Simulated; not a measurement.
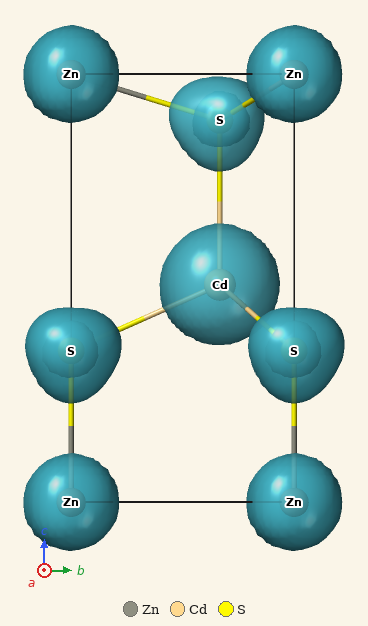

Figure. ZnCdS2. Isosurface of the valence charge density (pseudo) at 1 e/Å³ (cyan), seen along the a axis. Sticks mark near contacts.

Space group P3m1; a structure from a database of computed crystals, not necessarily the ambient phase.

Level of theory: DFT LDA, scalar-relativistic, plane waves, PAW.

The density is the valence pseudo-density of a PAW calculation; it isn't the true density close to the nuclei.

Input

```
crystal:
  lattice:
    - [3.8854706423, 0.0, 0.0]
    - [-1.9427353212, 3.3649162818, 0.0]
    - [0.0, 0.0, 6.4587289701]
  atoms:
    - { symbol: Zn, position: [0.0, 0.0, 0.9991566743] }
    - { symbol: Cd, position: [0.3333333333, 0.6666666667, 0.5077192501] }
    - { symbol: S, position: [0.3333333333, 0.6666666667, 0.8917394594] }
    - { symbol: S, position: [0.0, 0.0, 0.3533846162] }
basis:
  ecutwfc: 520.0
kpoints:
  mp_grid: { grid: [9, 9, 4] }
hamiltonian:
  xc: lda
scf:
  occupations: { method: gaussian, width: 0.02 }
output:
  forces: true
  stress: true
  eigenvalues: true
  write_density: true
  write_potential: true
  elf: true
  volumetric_format: npy
relax:
  adjacent_minimum: "off"
  f_tol: 0.005
  max_steps: 80
  cell: { stress_tol: 0.05 }
```

Launched as:

```sh
dft run input.yaml --threads 2 --pin off --max-ram 4096MiB --backend cpu --events-out ev --progress --plain --runs-dir out
```

Below, planes, directions and counts refer to the conventional cell (a = 3.89 Å, b = 3.89 Å, c = 6.46 Å, α = 90.00°, β = 90.00°, γ = 120.00°).

The fields are those of the relaxed geometry.

Question: What does this surface tell about the bonding?

Answer: At this value the density breaks into separate islands; it holds about 60 % of the electrons treated as valence (semicore included). It bridges none of the near contacts. It is pinched off along the shortest Zn–S (2.29 Å), Cd–S (2.45 Å) and Zn–S (2.35 Å) contacts. On the grid the lowest density along these lines, outside the cores, is 0.53 e/Å³ (Zn–S, 2.29 Å), 0.48 e/Å³ (Cd–S, 2.45 Å) and 0.47 e/Å³ (Zn–S, 2.35 Å).

Question: Does the calculation give a band gap?

Answer: It is gapped, with a Kohn–Sham gap of 1.3 eV on the k-point mesh, an upper bound to the gap of this method.

Run time: the LDA cell relaxation behind this (4 atoms in its input) needed 14 s of wall time on 2 threads of Intel Xeon Platinum 8259CL (Skylake/Cascade Lake), with a peak memory of 0.47 GiB. The host was shared with other jobs. The program was a development build.
